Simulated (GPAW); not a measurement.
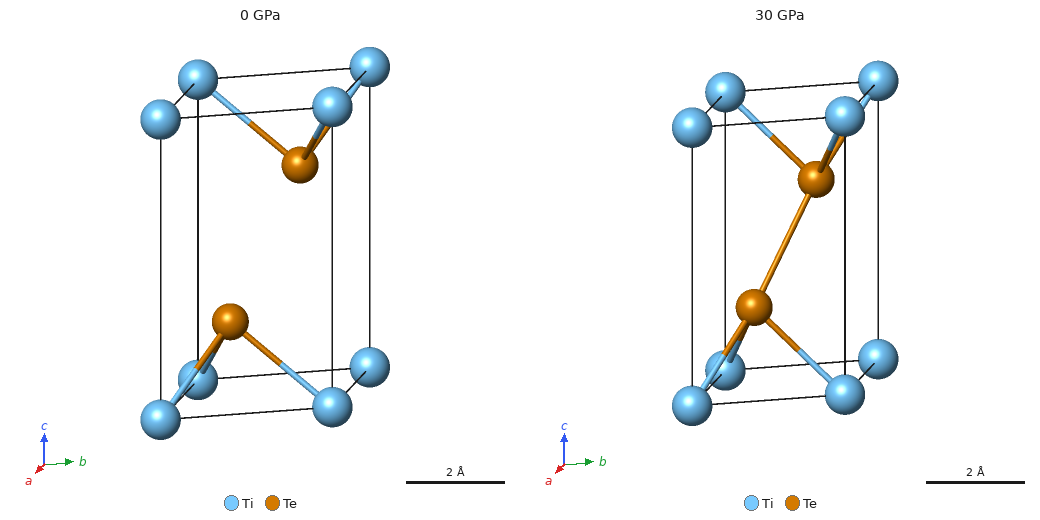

TiTe₂, cadmium iodide (CdI₂, 1T) type, space group P-3m1 (No. 164), relaxed (cell and atoms) under a series of hydrostatic pressures; the conventional cell is drawn at the lowest and the highest, to one scale (sticks follow a distance rule). The start was a structure as deposited in the Crystallography Open Database.

Alike in all runs: GPAW 26.7.0; functional PBEsol; potentials PAW data sets generated in the run's folder for this functional; cutoff 600 eV; k mesh 6 × 6 × 3 on the run's cell of 3 atoms; occupations fermi-dirac, width 0.05 eV; no spin polarisation; no spin-orbit coupling.

| pressure (GPa) | volume (Å³/atom) | a (Å) | c (Å) |
| --- | --- | --- | --- |
| -0.1 | 25.256 | 3.716 | 6.337 |
| 1.9 | 24.204 | 3.671 | 6.220 |
| 5.0 | 23.022 | 3.611 | 6.115 |
| 10.0 | 21.650 | 3.530 | 6.018 |
| 20.0 | ? | ? | ? |
| 30.0 | 18.516 | 3.305 | 5.872 |

Fit a third-order Birch-Murnaghan equation to the rows given and use it to fill in the volume that is left out.

Answer. The fit gives V0 = 25.17 Å³/atom, B0 = 46 GPa and B0′ = 4.9, which puts the volume at 20.0 GPa at 19.77 Å³/atom. The run gave volume 19.720 Å³/atom; a 3.387 Å; c 5.953 Å.

Which axis yields most up to 30 GPa?

Answer. The a axis: a −11.1 %, c −7.3 %, against −26.7 % in volume.

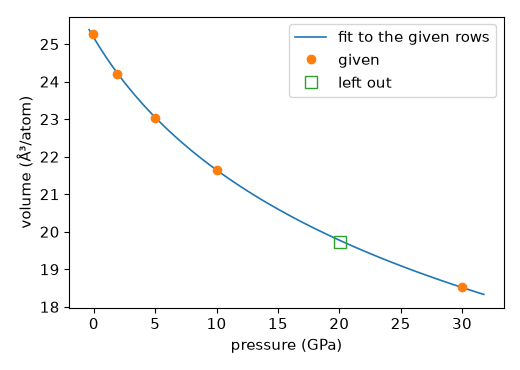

Volume against pressure, with the fit. The structure was kept in its own symmetry, so a change to another phase within this range wouldn't be seen.

Caveat: the grids may change between steps.

Time and hardware: 6 timed runs behind this (PBEsol cell relaxation; inputs of 3 atoms) took 2.3 to 2.9 min of wall time each (median 2.7 min), on one thread of Arm Neoverse V2. The hosts were shared, so the times are rough.
